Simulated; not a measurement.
## Electronic structure of WSe$_{2}$ in real space

Input file:

```
crystal:
  lattice:
    - [3.3144241466, 0.0, 0.0]
    - [-1.6572120733, 2.8703755099, 0.0]
    - [0.0, 0.0, 29.8000909728]
  atoms:
    - { symbol: W, position: [0.6666666667, 0.3333333333, 0.0117449306] }
    - { symbol: W, position: [0.3333333333, 0.6666666667, 0.7640670056] }
    - { symbol: W, position: [0.3333333333, 0.6666666667, 0.2241879468] }
    - { symbol: Se, position: [0.3333333333, 0.6666666667, 0.0674620638] }
    - { symbol: Se, position: [0.6666666667, 0.3333333333, 0.8199352631] }
    - { symbol: Se, position: [0.6666666667, 0.3333333333, 0.2798932754] }
    - { symbol: Se, position: [0.3333333333, 0.6666666667, 0.955915012] }
    - { symbol: Se, position: [0.6666666667, 0.3333333333, 0.7082957686] }
    - { symbol: Se, position: [0.6666666667, 0.3333333333, 0.1684988897] }
basis:
  ecutwfc: 500
kpoints:
  mp_grid: { grid: [12, 12, 1] }
hamiltonian:
  xc: r2scan
scf:
  occupations: { method: gaussian, width: 0.05 }
output:
  forces: true
  stress: true
  eigenvalues: true
  write_density: true
  write_potential: true
  elf: true
  volumetric_format: npy
```

Command:

```sh
dft run input.yaml --threads 2 --pin off --max-ram 5120MiB --backend cpu --events-out ev --progress --plain --runs-dir out
```

Below, planes, directions and counts refer to the conventional cell (a = 3.31 Å, b = 3.31 Å, c = 29.80 Å, α = 90.00°, β = 90.00°, γ = 120.00°).

Space group P3m1; a cell that goes back to a database of computed crystals (as listed there, or changed since), not necessarily the ambient phase.

These are results of DFT r2SCAN, scalar-relativistic, plane waves, PAW, not measurements.

In a PAW calculation such maps are meaningful between the atoms, not at the nuclei.

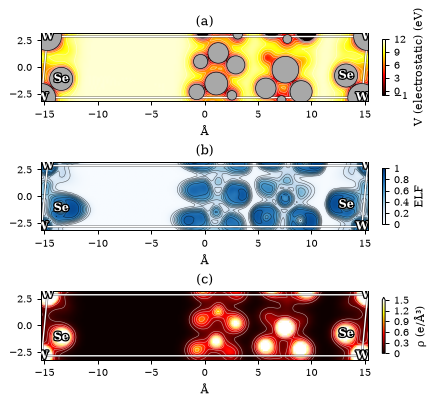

Figure 1. (a) electrostatic potential (local pseudopotential plus Hartree) felt by an electron; (b) electron localisation function; (c) valence electron density on the (111) plane of the conventional cell. Grey discs cover the atomic cores in the potential map.

Question: What does the map show?

Answer: The plane passes through W and Se nuclei.
Atoms just off the plane (W, 0.4 Å away and Se, 0.3 Å away) can leave unmarked features too.
W–Se (2.53 Å): the density is about 0.56 e/Å³ at the midpoint; the ELF is about 0.55 at the midpoint.
The density dies away to nearly zero in the voids.
The features right at W lie inside the PAW spheres, where the map follows smoothed inner orbitals and isn't to be read closely.
Outside the cores the potential energy rises away from the atoms and is highest about 2.6 Å from the nearest atoms; its zero is arbitrary.

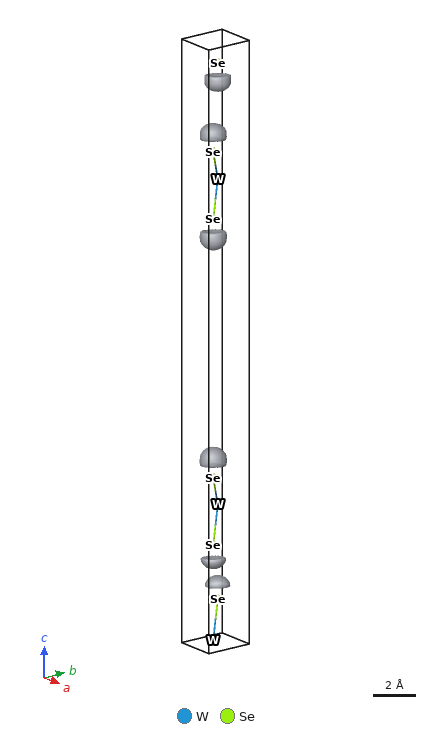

Figure 2. Isosurface of the electron localisation function at 0.85 (grey), seen slightly off an axis. Only the valence region is drawn (cores and ρ < 0.01 e/Å³ removed). Sticks mark near contacts.

Question: Describe the localisation domains.

Answer: At this value the surface marks out six lobes on Se, pointing away from the bonds (lone pairs), counted in one cell of 9 atoms. Regions shared between cells count once.

Question: Does the calculation make it a metal, or give it a gap?

Answer: It is gapped, with a Kohn–Sham gap of 1.3 eV on the k-point mesh (the band edges may lie off the mesh, which would make the gap smaller).

Run time: the r2SCAN single point behind this (9 atoms in its input) needed 42 s on 2 threads of virtual AMD Turin (Zen 5), with a peak memory of 1.3 GiB. The host was shared with other jobs. The program was a development build.
